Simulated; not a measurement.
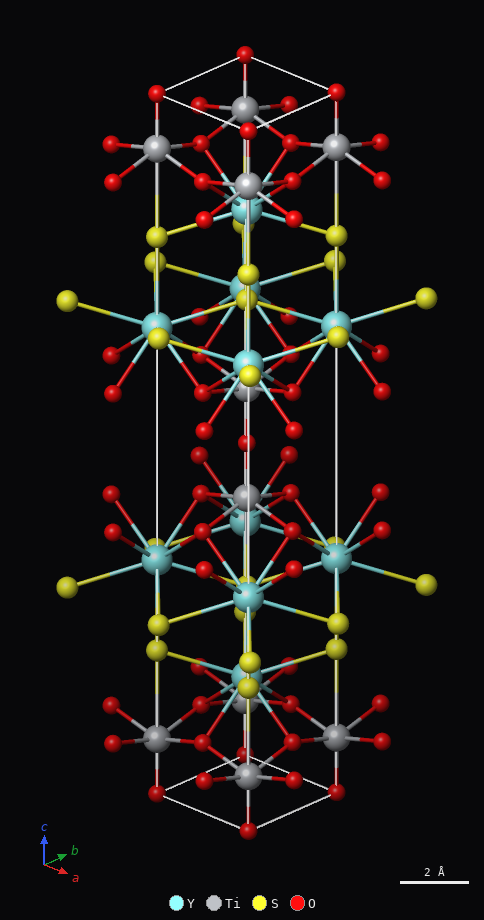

Structure drawing (ball-and-stick), viewed from a general direction. Thin lines show the conventional unit cell, with boundary atoms drawn in all their periodic places. A few atoms beyond the faces are included.

Y₂Ti₂S₂O₅, space group I4/mmm (No. 139), a = 3.77 Å, b = 3.77 Å, c = 22.96 Å, α = 90.00°, β = 90.00°, γ = 90.00°.

Theory: DFT, PBE, plane waves, PAW. Numerical settings: 420 eV cutoff, k-points about 0.29 Å⁻¹ apart, no spin polarisation.

### Does the calculation give a band gap?

A semiconductor at this level, with a gap of 0.84 eV, direct.

### State the electronic part of the dielectric constant.

ε∞ averages 6.8.

Origin of the cell: a structure listed in the Materials Project. Earlier steps of the study may have refined or changed the cell and positions. A calculation with the program used it as input.

The run behind this (11 atoms in its input) took 3.3 min on 4 threads of AMD EPYC 9R45 (Zen 5), with a peak memory of 6 GiB. The host was shared, and the program was a development build.
